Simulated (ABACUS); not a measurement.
Band-structure run of TaS2 (part 1 of 3)

- system: TaS2 (3 atoms in the cell)
- method: Kohn-Sham DFT of a periodic cell, r2SCAN, SG15 ONCV 1.2 PBE, no spin polarisation (ABACUS 3.10.1)

The structure derives from an entry of the Crystallography Open Database.

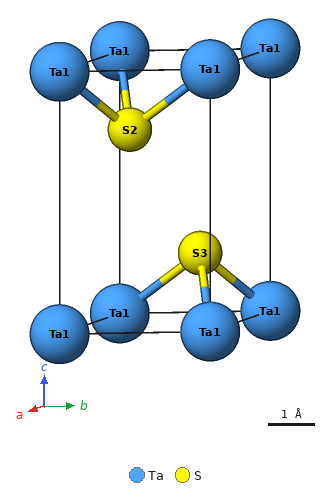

Fig. 1: The structure (ball-and-stick view of the cell of the calculation, seen slightly off an axis; atoms are numbered from 1 in the order of the input).

### Input file
```
INPUT_PARAMETERS
suffix              TaS2
calculation         scf
basis_type          lcao
pseudo_dir          ./
orbital_dir         ./
symmetry            1
dft_functional      MGGA_X_R2SCAN+MGGA_C_R2SCAN
ecutwfc             100
pseudo_rcut         10
nspin               1
nbands              30
ks_solver           genelpa
smearing_method     fd
smearing_sigma      0.00367493
scf_thr             1e-07
scf_nmax            100
mixing_type         broyden
mixing_beta         0.7
cal_force           1
cal_stress          1
mixing_tau          1
out_mul             1
out_chg             1
out_pot             2
out_elf             1
```

### File STRU
```
ATOMIC_SPECIES
Ta 180.9479 Ta_ONCV_PBE-1.2.upf
S 32.0600 S_ONCV_PBE-1.2.upf

NUMERICAL_ORBITAL
Ta_confined-atom_7au_3s2p2d2f.orb
S_confined-atom_7au_2s2p1d.orb

LATTICE_CONSTANT
6.3305825175

LATTICE_VECTORS
1.0000000000 0.0000000000 0.0000000000
-0.5000000000 0.8660254038 0.0000000000
0.0000000000 0.0000000000 1.7492537313

ATOMIC_POSITIONS
Cartesian

Ta
0.0
1
0.0000000000 0.0000000000 0.0000000000 1 1 1

S
0.0
2
0.5000000000 0.2886751346 1.3119402985 1 1 1
0.0000000000 0.5773502692 0.4373134328 1 1 1
```

### File KPT
```
K_POINTS
0
Gamma
7 7 4 0 0 0
```

Run as:
```bash
OMP_NUM_THREADS=1 mpirun -np 4 abacus > log
```

### Log
```
ABACUS v3.10.1

               Atomic-orbital Based Ab-initio Computation at UStc

 ------------------------------------------------------------------------------------

 READING GENERAL INFORMATION
                           global_out_dir = OUT.TaS2/
                           global_in_card = INPUT
                               pseudo_dir = ./
                              orbital_dir = ./
                                    DSIZE = 4
                                    GSIZE = 1

 READING UNITCELL INFORMATION
                                    ntype = 2
                  lattice constant (Bohr) = 6.33058
              lattice constant (Angstrom) = 3.35

 READING ATOM TYPE 1
                               atom label = Ta
                      L=0, number of zeta = 3
                      L=1, number of zeta = 2
                      L=2, number of zeta = 2
                      L=3, number of zeta = 2
             number of atom for this type = 1

 READING ATOM TYPE 2
                               atom label = S
                      L=0, number of zeta = 2
                      L=1, number of zeta = 2
                      L=2, number of zeta = 1
             number of atom for this type = 2

                        TOTAL ATOM NUMBER = 3
CARTESIAN COORDINATES ( UNIT =       6.330582517500 Bohr ).
    atom                   x                   y                   z     mag                  vx                  vy                  vz
tauc_Ta1            0.0000000000        0.0000000000        0.0000000000  0.0000        0.0000000000        0.0000000000        0.0000000000
tauc_S1            0.5000000000        0.2886751346        1.3119402985  0.0000        0.0000000000        0.0000000000        0.0000000000
tauc_S2            0.0000000000        0.5773502692        0.4373134328  0.0000        0.0000000000        0.0000000000        0.0000000000

                          Volume (Bohr^3) = 384.339
                             Volume (A^3) = 56.9531

 Lattice vectors: (Cartesian coordinate: in unit of a_0)
                   +1                  +0                  +0
                 -0.5           +0.866025                  +0
                   +0                  +0            +1.74925
 Reciprocal vectors: (Cartesian coordinate: in unit of 2 pi/a_0)
                   +1            +0.57735                  -0
                   -0             +1.1547                  -0
                   +0                  -0           +0.571672
 The esolver type has been set to : ksdft_lcao

                PAO radial cut off (Bohr) = 10

 Read in pseudopotential file is Ta_ONCV_PBE-1.2.upf
                     pseudopotential type = NC
          exchange-correlation functional = PBE
                 nonlocal core correction = 0
                        valence electrons = 27
                                     lmax = 3
                           number of zeta = 0
                     number of projectors = 8
                           L of projector = 0
                           L of projector = 0
                           L of projector = 1
                           L of projector = 1
                           L of projector = 2
                           L of projector = 2
                           L of projector = 3
                           L of projector = 3
 XC functional updated to : MGGA_X_R2SCAN+MGGA_C_R2SCAN
          exchange-correlation functional = MGGA_X_R2SCAN+MGGA_C_R2SCAN
                PAO radial cut off (Bohr) = 10

 Read in pseudopotential file is S_ONCV_PBE-1.2.upf
                     pseudopotential type = NC
          exchange-correlation functional = PBE
                 nonlocal core correction = 0
                        valence electrons = 6
                                     lmax = 1
                           number of zeta = 0
                     number of projectors = 4
                           L of projector = 0
                           L of projector = 0
                           L of projector = 1
                           L of projector = 1
 XC functional updated to : MGGA_X_R2SCAN+MGGA_C_R2SCAN
          exchange-correlation functional = MGGA_X_R2SCAN+MGGA_C_R2SCAN
     initial pseudo atomic orbital number = 0

 SETUP THE ELECTRONS NUMBER
            electron number of element Ta = 27
      total electron number of element Ta = 27
             electron number of element S = 6
       total electron number of element S = 12
            AUTOSET number of electrons:  = 39
                           occupied bands = 20
                                   NLOCAL = 59
                                   NBANDS = 30
                                   NBANDS = 30
                                   NLOCAL = 59

%%%%%%%%%%%%%%%%%%%%%%%%%%%%%%%%%%%%%%%%%%%%%%%%%%%%%%%%%%%%%%%%%%%%%%%%%%%%%%%%%%%%%%%%%%%%%%%%%%%%%%%%%%
 Warning: the number of valence electrons in pseudopotential > 5 for Ta: [Xe] 4f14 5d3 6s2
 Pseudopotentials with additional electrons can yield (more) accurate outcomes, but may be less efficient.
 If you're confident that your chosen pseudopotential is appropriate, you can safely ignore this warning.
%%%%%%%%%%%%%%%%%%%%%%%%%%%%%%%%%%%%%%%%%%%%%%%%%%%%%%%%%%%%%%%%%%%%%%%%%%%%%%%%%%%%%%%%%%%%%%%%%%%%%%%%%%

 SETUP THE PLANE WAVE BASIS
 energy cutoff for charge/potential (unit:Ry) = 400
            fft grid for charge/potential = [ 45, 45, 72 ]
                        fft grid division = [ 5, 5, 3 ]
        big fft grid for charge/potential = [ 9, 9, 24 ]
                                     nbxx = 486
                                     nrxx = 36450

 SETUP PLANE WAVES FOR CHARGE/POTENTIAL
                    number of plane waves = 51977
                         number of sticks = 1111

 PARALLEL PW FOR CHARGE/POTENTIAL
     PROC   COLUMNS(POT)             PW
        1            278          12996
        2            277          12993
        3            277          12993
        4            279          12995
 --------------- sum -------------------
        4           1111          51977
                            number of |g| = 2375
                                  max |g| = 405.886
                                  min |g| = 1.33333

----------- Double Check Mixing Parameters Begin ------------
mixing_type: broyden
mixing_beta: 0.7
mixing_gg0: 1
mixing_gg0_min: 0.1
mixing_ndim: 8
----------- Double Check Mixing Parameters End ------------

 LATTICE VECTORS: (CARTESIAN COORDINATE: IN UNIT OF A0)
                   +1                  +0                  +0
                 -0.5           +0.866025                  +0
                   +0                  +0            +1.74925
                       right hand lattice = 1
                                   NORM_A = 1
                                   NORM_B = 1
                                   NORM_C = 1.74925
                           ALPHA (DEGREE) = 90
                           BETA  (DEGREE) = 90
                           GAMMA (DEGREE) = 120

 The lattice vectors have been changed (STRU_SIMPLE.cif)

(for optimal symmetric configuration:)
                             BRAVAIS TYPE = 4
                     BRAVAIS LATTICE NAME = 04. Hexagonal cell
                                    ibrav = 4
                                    IBRAV = 4
                                  BRAVAIS = HEXAGONAL CELL
                       LATTICE CONSTANT A = 1
                                C/A RATIO = 1.74925
Original cell was already a primitive cell.
                        ROTATION MATRICES = 24
              PURE POINT GROUP OPERATIONS = 12
                   SPACE GROUP OPERATIONS = 12
                                       C2 = 3
                                       C3 = 2
                                       C4 = 0
                                       C6 = 0
                                       S1 = 3
                                       S3 = 0
                                       S4 = 0
                                       S6 = 2
                              POINT GROUP = D_3d
                                       C2 = 3
                                       C3 = 2
                                       C4 = 0
                                       C6 = 0
                                       S1 = 3
                                       S3 = 0
                                       S4 = 0
                                       S6 = 2
               POINT GROUP IN SPACE GROUP = D_3d

 SETUP K-POINTS
                                    nspin = 1
                   Input type of k points = Monkhorst-Pack(Gamma)
                                   nkstot = 196
                       right hand lattice = 1
(for reciprocal lattice: )
                             BRAVAIS TYPE = 4
                     BRAVAIS LATTICE NAME = 04. Hexagonal cell
                                    ibrav = 4
                       right hand lattice = 1
(for k-lattice: )
                             BRAVAIS TYPE = 4
                     BRAVAIS LATTICE NAME = 04. Hexagonal cell
                                    ibrav = 4
                       right hand lattice = 1
                        ROTATION MATRICES = 24
                               nkstot_ibz = 28
K-POINTS REDUCTION ACCORDING TO SYMMETRY
     IBZ    DIRECT_X    DIRECT_Y    DIRECT_Z  WEIGHT  ibz2bz
       1  0.00000000  0.00000000  0.00000000  0.0051       0
       2 -0.14285714  0.14285714  0.00000000  0.0306       1
       3 -0.28571429  0.28571429  0.00000000  0.0306       2
       4 -0.42857143  0.42857143  0.00000000  0.0306       3
       5 -0.14285714  0.28571429  0.00000000  0.0306       8
       6 -0.28571429  0.42857143  0.00000000  0.0612       9
       7  0.42857143  0.42857143  0.00000000  0.0306      10
       8  0.42857143  0.28571429  0.00000000  0.0306      16
       9  0.00000000  0.00000000  0.25000000  0.0102      49
      10 -0.14285714  0.14285714  0.25000000  0.0306      50
      11 -0.28571429  0.28571429  0.25000000  0.0306      51
      12 -0.42857143  0.42857143  0.25000000  0.0306      52
      13  0.42857143 -0.42857143  0.25000000  0.0306      53
      14  0.28571429 -0.28571429  0.25000000  0.0306      54
      15  0.14285714 -0.14285714  0.25000000  0.0306      55
      16 -0.14285714  0.28571429  0.25000000  0.0612      57
      17 -0.28571429  0.42857143  0.25000000  0.0612      58
      18  0.42857143  0.42857143  0.25000000  0.0612      59
      19  0.42857143 -0.28571429  0.25000000  0.0612      60
      20  0.42857143  0.28571429  0.25000000  0.0612      65
      21  0.00000000  0.00000000  0.50000000  0.0051      98
      22 -0.14285714  0.14285714  0.50000000  0.0306      99
      23 -0.28571429  0.28571429  0.50000000  0.0306     100
      24 -0.42857143  0.42857143  0.50000000  0.0306     101
      25 -0.14285714  0.28571429  0.50000000  0.0306     106
      26 -0.28571429  0.42857143  0.50000000  0.0612     107
      27  0.42857143  0.42857143  0.50000000  0.0306     108
      28  0.42857143  0.28571429  0.50000000  0.0306     114

                               nkstot now = 28
[... K-POINTS DIRECT COORDINATES: 28 rows ...]

           k-point number in this process = 28
       minimum distributed K point number = 28
[... stars of the k points ...]

[... K-POINTS CARTESIAN COORDINATES: 28 rows ...]

[... K-POINTS DIRECT COORDINATES: 28 rows ...]

 SETUP PLANE WAVES FOR WAVE FUNCTIONS
     energy cutoff for wavefunc (unit:Ry) = 100
              fft grid for wave functions = [ 45, 45, 72 ]
                    number of plane waves = 8259
                         number of sticks = 313

 PARALLEL PW FOR WAVE FUNCTIONS
     PROC   COLUMNS(POT)             PW
        1             78           2062
        2             78           2062
        3             78           2062
        4             79           2073
 --------------- sum -------------------
        4            313           8259

 SET NONLOCAL PSEUDOPOTENTIAL PROJECTORS
 SET NONLOCAL PSEUDOPOTENTIAL PROJECTORS
 max number of nonlocal projetors among all species is 8

 -------------------------------------------
 SELF-CONSISTENT
 -------------------------------------------

 SETUP SEARCHING RADIUS FOR PROGRAM TO SEARCH ADJACENT ATOMS
                  longest orb rcut (Bohr) = 7
   longest nonlocal projector rcut (Bohr) = 3.02
                     search radius (Bohr) = 20
              searching radius is (Bohr)) = 20
         searching radius unit is (Bohr)) = 6.33
                         PeriodicBoundary = 1
                        Radius(unit:lat0) = 3.17
                                   glayer = [ 5, 5, 3 ]
                             glayer_minus = [ 4, 4, 2 ]

Find the coordinate range of the input atom(unit:lat0).
                                  min_tau = [ -6, -3.46, -3.5 ]
                                  max_tau = [ 6.5, 4.04, 4.81 ]
                                BoxNumber = [ 9, 9, 5 ]

 SETUP EXTENDED REAL SPACE GRID FOR GRID INTEGRATION
                          real space grid = [ 45, 45, 72 ]
                 big cell numbers in grid = [ 9, 9, 24 ]
             meshcell numbers in big cell = [ 5, 5, 3 ]
                        extended fft grid = [ 12, 12, 16 ]
                dimension of extened grid = [ 34, 34, 57 ]
                            UnitCellTotal = 75
              Atom number in sub-FFT-grid = 3
    Local orbitals number in sub-FFT-grid = 59
                                ParaV.nnr = 41112
                                 init_chg = atomic

 LCAO ALGORITHM --------------- ION=   1  ELEC=   1--------------------------------

 Density error is 0.0444263396812
----------------------------------------------------------
     Energy           Rydberg                 eV
----------------------------------------------------------
 E_KohnSham     -536.3840211613      -7297.8790039457
 E_Harris       -541.5436529876      -7368.0793963664
 E_Fermi        1.0303478639         14.0186018711
----------------------------------------------------------

 LCAO ALGORITHM --------------- ION=   1  ELEC=   2--------------------------------

 Density error is 0.0301868587715
----------------------------------------------------------
     Energy           Rydberg                 eV
----------------------------------------------------------
 E_KohnSham     -536.4748996054      -7299.1154686110
 E_Harris       -527.1397382461      -7172.1040823761
 E_Fermi        0.9936633750         13.5194837942
----------------------------------------------------------

 LCAO ALGORITHM --------------- ION=   1  ELEC=   3--------------------------------

 Density error is 0.0158174475672
----------------------------------------------------------
     Energy           Rydberg                 eV
----------------------------------------------------------
 E_KohnSham     -536.5372567817      -7299.9638815198
 E_Harris       -539.7772931457      -7344.0468377973
 E_Fermi        1.0364519794         14.1016526226
----------------------------------------------------------

 LCAO ALGORITHM --------------- ION=   1  ELEC=   4--------------------------------

 Density error is 0.00374202826567
----------------------------------------------------------
     Energy           Rydberg                 eV
----------------------------------------------------------
 E_KohnSham     -536.5433105563      -7300.0462473487
 E_Harris       -535.9354034874      -7291.7752473584
 E_Fermi        1.0261797467         13.9618917278
----------------------------------------------------------

 LCAO ALGORITHM --------------- ION=   1  ELEC=   5--------------------------------

 Density error is 0.000479978238906
----------------------------------------------------------
     Energy           Rydberg                 eV
----------------------------------------------------------
 E_KohnSham     -536.5435609246      -7300.0496537852
 E_Harris       -536.5727769744      -7300.4471585356
 E_Fermi        1.0295636835         14.0079325488
----------------------------------------------------------

 LCAO ALGORITHM --------------- ION=   1  ELEC=   6--------------------------------

 Density error is 0.000153316396069
----------------------------------------------------------
     Energy           Rydberg                 eV
----------------------------------------------------------
 E_KohnSham     -536.5435670864      -7300.0497376198
 E_Harris       -536.5092707916      -7299.5831125901
 E_Fermi        1.0290246637         14.0005988087
----------------------------------------------------------

 LCAO ALGORITHM --------------- ION=   1  ELEC=   7--------------------------------

 Density error is 1.08190680865e-05
----------------------------------------------------------
     Energy           Rydberg                 eV
----------------------------------------------------------
 E_KohnSham     -536.5435676451      -7300.0497452216
 E_Harris       -536.5457904135      -7300.0799875377
 E_Fermi        1.0291133705         14.0018057262
----------------------------------------------------------
```
